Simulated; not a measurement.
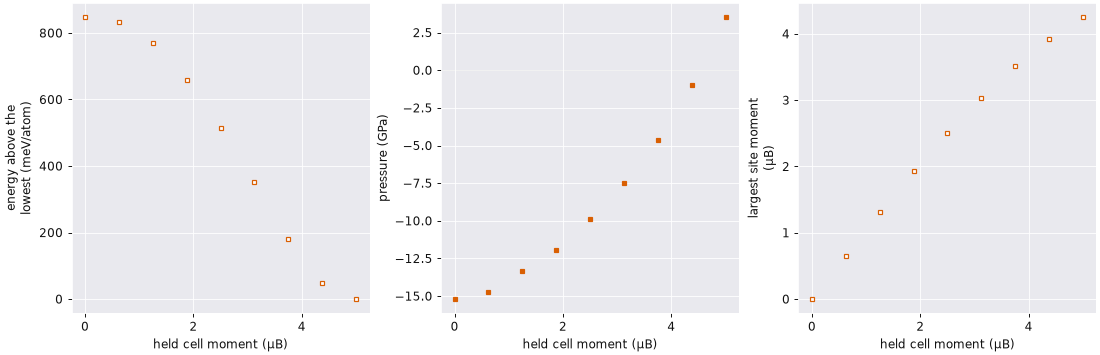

The picture above shows the energy above the lowest, pressure and largest site moment against held cell moment for MnSe, space group F-43m (No. 216).

Cell as given: a = 4.115 Å, b = 4.115 Å, c = 4.115 Å, α = 60.00°, β = 60.00°, γ = 60.00°; 2 atoms.

Method: fixed-spin-moment curve at fixed atoms: the total collinear moment of the cell is held, energies count from the lowest point of the curve, pressure is positive in compression; plane-wave DFT of a periodic cell. Level: PBE, collinear spin.

cell charge 0 e; exact exchange fraction 0; potentials PAW default; wave cutoff 420 eV; k mesh 12x12x12; occupation rule Gaussian; occupation width 0.1 eV.

Give the values behind the plot as a table.

| held cell moment (μB) | energy above the lowest (meV/atom) | pressure (GPa) | largest site moment (μB) |
| --- | --- | --- | --- |
| 0.00 | 849 | −15.2 | 0.000 |
| 0.62 | 833 | −14.7 | 0.648 |
| 1.25 | 770 | −13.3 | 1.306 |
| 1.88 | 658 | −11.9 | 1.935 |
| 2.50 | 515 | −9.9 | 2.506 |
| 3.12 | 351 | −7.5 | 3.030 |
| 3.75 | 180 | −4.6 | 3.510 |
| 4.38 | 48 | −1.0 | 3.916 |
| 5.00 | 0 | 3.5 | 4.256 |

Keep in mind: one run started without moments.

Timing: 9 timed runs behind this (PBE single point; inputs of 2 atoms) needed 10 to 37 s of wall time each (median 22 s), on one thread of Arm Neoverse V1. Launch command: `dft run input.yaml --threads 1 --pin off --max-ram 2560MiB --backend cpu --events-out ev --progress --plain --runs-dir out`. The hosts were shared, so the times are rough. The program was a development build.
